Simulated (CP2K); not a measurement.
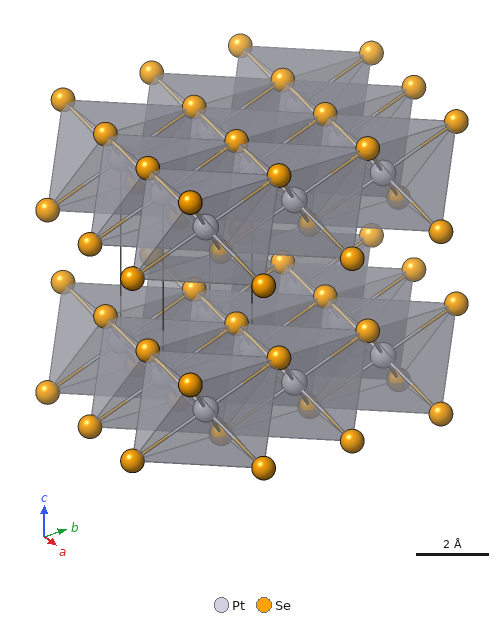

Figure 1. The input geometry (polyhedral view of the cell of the calculation, repeated 2 × 2 × 1, seen slightly off an axis; polyhedra are completed across the faces of the cell). An atom can appear more than once, as a periodic image.

**Run report: PtSe2, single-point calculation**

The run: single-point calculation of PtSe2 (P-3m1, 3 atoms in the cell). Method and program: with the settings of its input (CP2K 2026.2).

The structure derives from an entry of the Crystallography Open Database. The geometry comes from this level: r2scan-rvv10. It belongs to a series of runs on one base structure; here: KPOINTS = 3x3x3.

The input
```
&GLOBAL
 PROJECT run
 RUN_TYPE ENERGY_FORCE
 PRINT_LEVEL LOW
&END GLOBAL
&FORCE_EVAL
 METHOD QS
 STRESS_TENSOR ANALYTICAL
 &DFT
  BASIS_SET_FILE_NAME BASIS_MOLOPT
  POTENTIAL_FILE_NAME GTH_POTENTIALS
  &QS
   EXTRAPOLATION USE_GUESS
  &END QS
  &MGRID
   CUTOFF 350
   REL_CUTOFF 50
  &END MGRID
  &XC
   &XC_FUNCTIONAL PBE
   &END XC_FUNCTIONAL
  &END XC
  &KPOINTS
   SCHEME MONKHORST-PACK 3 3 3
   SYMMETRY F
   FULL_GRID F
  &END KPOINTS
  &SCF
   ADDED_MOS 9
   EPS_SCF 1e-6
   MAX_SCF 80
   &DIAGONALIZATION
   &END DIAGONALIZATION
   &MIXING
    METHOD BROYDEN_MIXING
    ALPHA 0.3
   &END MIXING
   &SMEAR
    METHOD FERMI_DIRAC
    ELECTRONIC_TEMPERATURE [K] 232
   &END SMEAR
   &PRINT
    &ITERATION_INFO
    &END ITERATION_INFO
   &END PRINT
  &END SCF
  &PRINT
   &BAND_STRUCTURE
    FILE_NAME bands.bs
    ADDED_MOS 6
    &KPOINT_SET
     UNITS B_VECTOR
     SPECIAL_POINT 0.00000000 0.00000000 0.00000000
     NPOINTS 0
    &END KPOINT_SET
    &KPOINT_SET
     UNITS B_VECTOR
     SPECIAL_POINT 0.50000000 0.00000000 0.00000000
     NPOINTS 0
    &END KPOINT_SET
    &KPOINT_SET
     UNITS B_VECTOR
     SPECIAL_POINT 0.33333333 0.33333333 0.00000000
     NPOINTS 0
    &END KPOINT_SET
    &KPOINT_SET
     UNITS B_VECTOR
     SPECIAL_POINT 0.00000000 0.00000000 0.50000000
     NPOINTS 0
    &END KPOINT_SET
    &KPOINT_SET
     UNITS B_VECTOR
     SPECIAL_POINT 0.50000000 0.00000000 0.50000000
     NPOINTS 0
    &END KPOINT_SET
    &KPOINT_SET
     UNITS B_VECTOR
     SPECIAL_POINT 0.33333333 0.33333333 0.50000000
     NPOINTS 0
    &END KPOINT_SET
    &KPOINT_SET
     UNITS B_VECTOR
     SPECIAL_POINT 0.30000000 0.30000000 0.00000000
     NPOINTS 0
    &END KPOINT_SET
    &KPOINT_SET
     UNITS B_VECTOR
     SPECIAL_POINT 0.00000000 0.25000000 0.33333333
     NPOINTS 0
    &END KPOINT_SET
   &END BAND_STRUCTURE
  &END PRINT
 &END DFT
 &SUBSYS
  &CELL
   A 3.72865996 0.00000000 0.00000000
   B -1.86432998 3.22911425 0.00000000
   C -0.00000000 0.00000000 5.27703342
  &END CELL
  &COORD
   SCALED
   Pt 0.00000000 0.00000000 0.00000000
   Se 0.33333333 0.66666667 0.24622231
   Se 0.66666667 0.33333333 0.75377769
  &END COORD
  &KIND Pt
   BASIS_SET SZV-MOLOPT-SR-GTH
   POTENTIAL GTH-PBE
  &END KIND
  &KIND Se
   BASIS_SET SZV-MOLOPT-SR-GTH
   POTENTIAL GTH-PBE
  &END KIND
 &END SUBSYS
 &PRINT
  &STRESS_TENSOR
  &END STRESS_TENSOR
  &FORCES
  &END FORCES
 &END PRINT
&END FORCE_EVAL
```

Command:
```bash
cp2k.psmp -i run.inp
```

Log
```
_eea6p

 CP2K| version string:                                       CP2K version 2026.2
 CP2K|            -lib tblite libvori libbqb
 CP2K| Input file name                                                   run.inp

 GLOBAL| Force Environment number                                              1
 GLOBAL| Cholesky decomposition library                                ScaLAPACK
 GLOBAL| Direct generalized diagonalization requested                          F
 GLOBAL| Matrix multiplication library                                 ScaLAPACK

 GENERATE|  Preliminary Number of Bonds generated:                             0
 GENERATE|  Achieved consistency in connectivity generation.

 *******************************************************************************
 *******************************************************************************
 **                                                                           **
 **     #####                         ##              ##                      **
 **    ##   ##            ##          ##              ##                      **
 **   ##     ##                       ##            ######                    **
 **   ##     ##  ##   ##  ##   #####  ##  ##   ####   ##    #####    #####    **
 **   ##     ##  ##   ##  ##  ##      ## ##   ##      ##   ##   ##  ##   ##   **
 **   ##  ## ##  ##   ##  ##  ##      ####     ###    ##   ######   ######    **
 **    ##  ###   ##   ##  ##  ##      ## ##      ##   ##   ##       ##        **
 **     #######   #####   ##   #####  ##  ##  ####    ##    #####   ##        **
 **           ##                                                    ##        **
 **                                                                           **
 **                                                ... make the atoms dance   **
 **                                                                           **
 **                      J. Chem. Phys. 152, 194103 (2020)                    **
 **                                                                           **
 *******************************************************************************

 *** available. The full set of unoccupied MOs will be used. Use           ***
 *** 'ADDED_MOS -1' to always use all available MOs and to get rid of this ***
 *** warning.                                                              ***

 TOTAL NUMBERS AND MAXIMUM NUMBERS

  Total number of            - Atomic kinds:                                   2
                             - Atoms:                                          3
                             - Shell sets:                                     3
                             - Shells:                                         8
                             - Primitive Cartesian functions:                 14
                             - Cartesian basis functions:                     19
                             - Spherical basis functions:                     18

  Maximum angular momentum of- Orbital basis functions:                        2
                             - Local part of the GTH pseudopotential:          2
                             - Non-local part of the GTH pseudopotential:      5

 SCF PARAMETERS         Density guess:                                    ATOMIC
                        --------------------------------------------------------
                        max_scf:                                              80
                        max_scf_history:                                       0
                        max_diis:                                              4
                        --------------------------------------------------------
                        eps_scf:                                        1.00E-06
                        eps_scf_history:                                0.00E+00
                        eps_diis:                                       1.00E-01
                        eps_eigval:                                     1.00E-05
                        --------------------------------------------------------
                        level_shift [a.u.]:                             0.000000
                        added MOs                                         3    0
                        --------------------------------------------------------
                        Mixing method:                            BROYDEN_MIXING
                                                charge density mixing in g-space
                        --------------------------------------------------------
                        Smear method:                                FERMI_DIRAC
                        Electronic temperature [K]:                        232.0
                        Electronic temperature [a.u.]:                  7.35E-04
                        Accuracy threshold:                             1.00E-10
                        --------------------------------------------------------
                        No outer SCF

 Extrapolation method: initial_guess

 Number of electrons:                                                         30
 Number of occupied orbitals:                                                 15
 Number of molecular orbitals:                                                18

 Number of orbital functions:                                                 18
 Number of independent orbital functions:                                     18

 SCF WAVEFUNCTION OPTIMIZATION

  ------------------------------------------------------------------------------
     1 NoMix/Diag. 0.30E+00    0.1     0.55964983      -139.3097181848 -1.39E+02
     2 Broy./Diag. 0.30E+00    0.2     0.25943487      -140.3065659694 -9.97E-01
     3 Broy./Diag. 0.30E+00    0.2     0.07370839      -139.0717366632  1.23E+00
     4 Broy./Diag. 0.30E+00    0.2     0.02477010      -138.9079625469  1.64E-01
     5 Broy./Diag. 0.30E+00    0.2     0.01194938      -138.9949852297 -8.70E-02
     6 Broy./Diag. 0.30E+00    0.2     0.00341456      -138.9359764945  5.90E-02
     7 Broy./Diag. 0.30E+00    0.2     0.00214473      -138.9275421147  8.43E-03
     8 Broy./Diag. 0.30E+00    0.2     0.00017876      -138.9375668079 -1.00E-02
     9 Broy./Diag. 0.30E+00    0.2     0.00006336      -138.9374934063  7.34E-05
    10 Broy./Diag. 0.30E+00    0.2     0.00000233      -138.9373227513  1.71E-04
    11 Broy./Diag. 0.30E+00    0.2     0.00000419      -138.9372417648  8.10E-05
    12 Broy./Diag. 0.30E+00    0.2     0.00000039      -138.9372400897  1.68E-06

  *** SCF run converged in    12 steps ***

  Electronic density on regular grids:        -29.9999999972        0.0000000028
  Core density on regular grids:               29.9999999967       -0.0000000033
  Total charge density on r-space grids:       -0.0000000005
  Total charge density g-space grids:          -0.0000000005

  Overlap energy of the core charge distribution:               0.00000000391652
  Self energy of the core charge distribution:               -222.62257214343231
  Core Hamiltonian energy:                                     50.81034894232111
  Hartree energy:                                              48.94151595923810
  Exchange-correlation energy:                                -16.06638422619493
  Electronic entropic energy:                                  -0.00014862544947
  Fermi energy:                                                 0.31020209038163

  Total energy:                                              -138.93724008966589
  Total energy (extrapolated to T->0):                       -138.93716577694116

 KPOINTS| Band Structure Calculation
 KPOINTS| Number of k-point sets                                               8
 KPOINTS| Number of added MOs/bands                                            6
 KPOINTS| Number of k-points in set    1                                       1
 KPOINTS| In units of b-vector [2pi/Bohr]
 KPOINTS| Special point     1 not specifi     0.000000     0.000000     0.000000
 KPOINTS| Time for k-point line                                            0.001
 KPOINTS| Number of k-points in set    2                                       1
 KPOINTS| In units of b-vector [2pi/Bohr]
 KPOINTS| Special point     1 not specifi     0.500000     0.000000     0.000000
 KPOINTS| Time for k-point line                                            0.001
 KPOINTS| Number of k-points in set    3                                       1
 KPOINTS| In units of b-vector [2pi/Bohr]
 KPOINTS| Special point     1 not specifi     0.333333     0.333333     0.000000
 KPOINTS| Time for k-point line                                            0.001
 KPOINTS| Number of k-points in set    4                                       1
 KPOINTS| In units of b-vector [2pi/Bohr]
 KPOINTS| Special point     1 not specifi     0.000000     0.000000     0.500000
 KPOINTS| Time for k-point line                                            0.001
 KPOINTS| Number of k-points in set    5                                       1
 KPOINTS| In units of b-vector [2pi/Bohr]
 KPOINTS| Special point     1 not specifi     0.500000     0.000000     0.500000
 KPOINTS| Time for k-point line                                            0.001
 KPOINTS| Number of k-points in set    6                                       1
 KPOINTS| In units of b-vector [2pi/Bohr]
 KPOINTS| Special point     1 not specifi     0.333333     0.333333     0.500000
 KPOINTS| Time for k-point line                                            0.001
 KPOINTS| Number of k-points in set    7                                       1
 KPOINTS| In units of b-vector [2pi/Bohr]
 KPOINTS| Special point     1 not specifi     0.300000     0.300000     0.000000
 KPOINTS| Time for k-point line                                            0.001
 KPOINTS| Number of k-points in set    8                                       1
 KPOINTS| In units of b-vector [2pi/Bohr]
 KPOINTS| Special point     1 not specifi     0.000000     0.250000     0.333333
 KPOINTS| Time for k-point line                                            0.001

 ENERGY| Total FORCE_EVAL ( QS ) energy [hartree]           -138.937240291551547

 FORCES| Atomic forces [hartree/bohr]
 FORCES|   Atom     x               y               z               |f|
 FORCES|      1 -1.46968485E-14 -2.80113723E-07  5.47426184E-07   6.14930179E-07
 FORCES|      2  9.17142782E-09  3.21532152E-07  3.44489902E-02   3.44489902E-02
 FORCES|      3 -9.17141829E-09 -4.14163226E-08 -3.44495377E-02   3.44495377E-02
 FORCES| Sum    -5.16349271E-15  2.10570646E-12 -1.19085755E-10
 FORCES| Total atomic force                                       1.19104371E-10

 STRESS| Analytical stress tensor [bar]
 STRESS|                        x                   y                   z
 STRESS|      x        1.97232515612E+05   3.46435856188E-01   1.28153735566E-02
 STRESS|      y        3.46435856188E-01   1.97232357620E+05  -2.48414588400E+00
 STRESS|      z        1.28153735566E-02  -2.48414588400E+00   1.64706910138E+05
 STRESS| 1/3 Trace                                             1.86390594457E+05
 STRESS| Determinant                                           6.40720323611E+15

 STRESS| Eigenvectors and eigenvalues of the analytical stress tensor [bar]
 STRESS|                        1                   2                   3
 STRESS| Eigenvalues   1.64706909949E+05   1.97232081404E+05   1.97232792017E+05
 STRESS|      x          -0.000000394822     -0.623672334322      0.781685882820
 STRESS|      y           0.000076375460      0.781685880522      0.623672332527
 STRESS|      z           0.999999997083     -0.000059947858     -0.000047324634
```

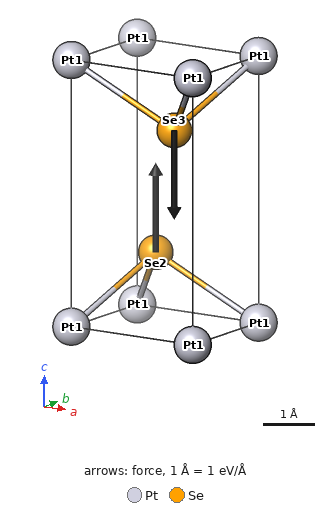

Figure 2. Forces on the atoms as black arrows (ball-and-stick view of the cell of the calculation, seen slightly off an axis; atoms are numbered from 1 in the order of the input). The largest act on Se2, Se3 (1.77 eV/Å). The geometry is not a stationary point of this energy.

Results in brief

- outcome: converged
- space group (tolerance 0.01 Å): P-3m1 (164)
- electrons treated: 30
- free energy: −3780.6749 eV
- band gap: none (metallic)
- pressure: 18.64 GPa
- largest force (length of the vector): 1.771 eV/Å
- hardware: 2 threads of Arm Neoverse V1, 24 GiB of memory available, shared host
- wall time: 2.8 s (CPU time 5 s)
- peak memory: 0.21 GiB

Settings noted for this run: KPOINTS = 3x3x3. Spin–orbit coupling is left out, which matters for Pt. The cell is under a pressure of 18.6 GPa at this level, so it is not at its volume of zero pressure.
